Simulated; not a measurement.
```xyz
4
Lattice="-1.5061 -2.8486 0.0000 -3.4278 0.2399 0.0000 -1.6446 -0.8695 -4.7368" Properties=species:S:1:pos:R:3 pbc="T T T"
Na    0.0000    0.0000    0.0000
H    -3.2892   -1.7391   -2.3684
F    -3.2892   -1.7391   -3.5496
F    -3.2893   -1.7391   -1.1873
```

Space group P-1; changed on purpose from its base cell (engineering shear strain xy -0.1400, normal strain along z +0.0367); not relaxed (largest force 0.9 eV/Å); computed pressure about −3 GPa in this cell.

These are results of an electronic-structure code, DFT PBEsol+D3(BJ), scalar-relativistic, plane waves, PAW, not measurements.

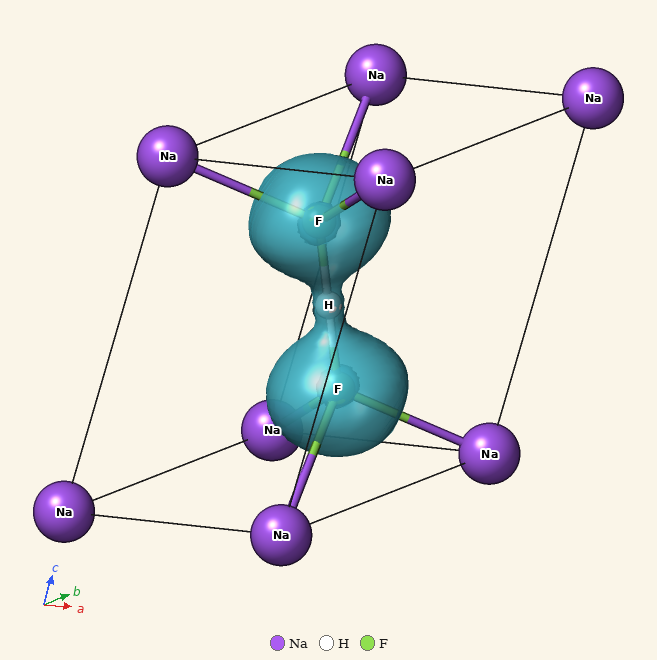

NaHF$_{2}$. Isosurface of the ELF at 0.65 (cyan), seen at an oblique angle. Core shells and regions of very low density are left out. Sticks mark near contacts.

In a PAW calculation such maps are meaningful between the atoms, not at the nuclei.

Question: Where are the electrons localised?

Answer: The ELF exceeds this value in one joined region spread over several atoms (F, H), in which their bonds and any lone pairs are merged, counted in one cell of 4 atoms. Any copies at cell faces, edges or corners count once. Along the contacts the grid gives the following. F–H (1.18 Å): the ELF peaks at about 0.80 between the atoms. Na–F (2.21 Å): the ELF is about 0.05 at the midpoint: an ionic contact with no shared pair.

Time and hardware: the PBEsol+D3(BJ) single point behind this (4 atoms in its input) took 41 s (wall time) on one thread of Arm Neoverse N1, with a peak memory of 0.53 GiB. Launch command: `dft run input.yaml --threads 1 --pin off --max-ram 2048MiB --backend cpu --events-out ev --progress --plain --runs-dir out`. The host was shared, so the time is rough. The program was a development build.
